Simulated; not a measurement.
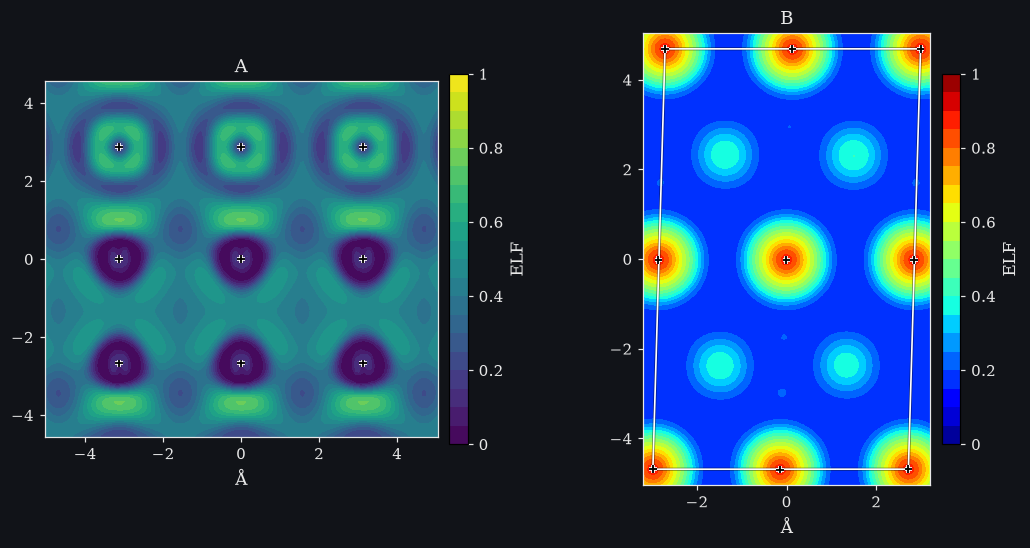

The ELF of 2 systems, each on a plane through atoms (crosses mark nuclei in the plane).

Computed with DFT PBEsol, scalar-relativistic, plane waves, PAW.

System 1: Ag, the (110) plane of the conventional cell. Space group P1.

```cif
data_structure
_symmetry_space_group_name_H-M 'P 1'
_symmetry_Int_Tables_number 1
_cell_length_a 5.4990
_cell_length_b 5.5192
_cell_length_c 5.6994
_cell_angle_alpha 106.727
_cell_angle_beta 103.863
_cell_angle_gamma 116.702
_cell_volume 133.53
loop_
_atom_site_label
_atom_site_type_symbol
_atom_site_fract_x
_atom_site_fract_y
_atom_site_fract_z
_atom_site_occupancy
Ag1 Ag 0.70991 0.95713 0.66886 1
Ag2 Ag 0.20791 0.45867 0.66673 1
Ag3 Ag 0.70755 0.95659 0.16665 1
Ag4 Ag 0.20407 0.45475 0.16553 1
Ag5 Ag 0.29415 0.04273 0.83204 1
Ag6 Ag 0.79121 0.54381 0.83550 1
Ag7 Ag 0.29419 0.04567 0.33552 1
Ag8 Ag 0.79100 0.54064 0.32917 1
```

System 2: Al₂Ru, the (010) plane of the conventional cell. Space group I4/mmm; a cell that goes back to a database of computed crystals (as listed there, or changed since), not necessarily the ambient phase; computed without spin polarisation.

```
Al Ru
1.0
     3.12478    0.00000    0.00000
     0.00000    3.12478    0.00000
     0.00000    0.00000    8.41254
Al Ru
4 2
Direct
  0.00000 0.00000 0.65893
  0.50000 0.50000 0.15893
  0.00000 0.00000 0.34107
  0.50000 0.50000 0.84107
  0.00000 0.00000 0.00000
  0.50000 0.50000 0.50000
```

Question: Which map belongs to which system?

Answer: Panel A is system 2, Al₂Ru: the plane holds Al and Ru. Al–Al (2.67 Å): the ELF is about 0.50 at the midpoint. Panel B is system 1, Ag: the plane holds Ag. Ag–Ag (2.85 Å): the ELF is about 0.15 at the midpoint (no shared electron pair shows on this line).

Wall times: PBEsol cell relaxation (3 atoms), 91 s on one thread of AMD EPYC 7R43 (Zen 3); PBEsol single point (8 atoms), 3.7 min on 2 threads of Arm Neoverse V1. Launch command of the longer: `dft run input.yaml --threads 2 --pin off --max-ram 5120MiB --backend cpu --events-out ev --progress --plain --runs-dir out`. Each time covers all that its run computed. The hosts were shared, and the program was a development build.
